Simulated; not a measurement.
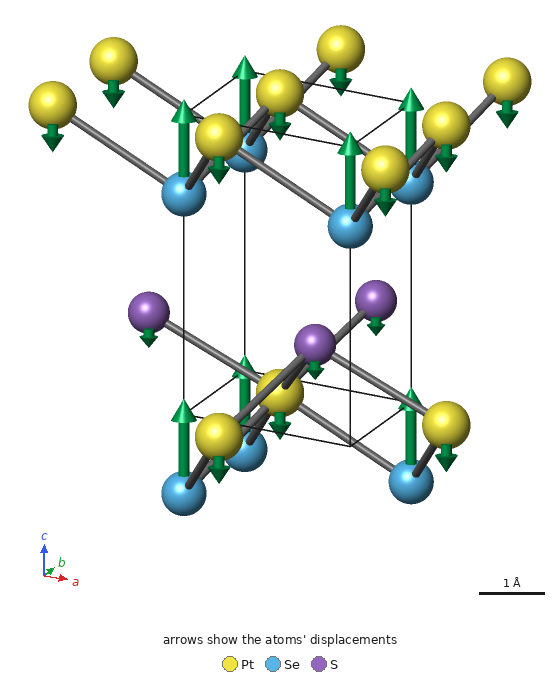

Lattice vibrations of crystalline PtSeS, space group P3m1 (No. 156), at the zone centre. The optical levels lie at 201 (×2), 223, 275 (×2), 303 cm⁻¹. One mode is drawn. Displacements are drawn as green arrows; their common scale and sign are arbitrary. A ball-and-stick model of the cell of the calculation, seen slightly off an axis.

Method: DFT PBEsol, scalar-relativistic, plane waves, PAW. Settings: plane-wave cutoff 420 eV; k-point mesh 15 × 15 × 10; occupations gaussian; smearing width 0.15 eV; no spin polarisation.

**Which of these frequencies is the drawn mode's?**

The level at 223 cm⁻¹. This is the A₁ mode, optical level 2 of 4, counted from below, infrared- and Raman-active by symmetry. The Se sublattice moves against the Pt and S sublattices, along c; the kinetic energy is shared as Se 74 %, Pt 24 %, S 2 %. In this calculation the crystal has no gap, so free carriers would screen its infrared response.

Cost: the PBEsol phonon run behind this needed 93 s on 2 threads of Intel Xeon 6975P-C (Granite Rapids), with a peak memory of 1.1 GiB. Launch command: `dft run input.yaml --threads 2 --pin off --max-ram 5120MiB --backend cpu --events-out ev --progress --plain --runs-dir out`. The host was shared, and the program was a development build.
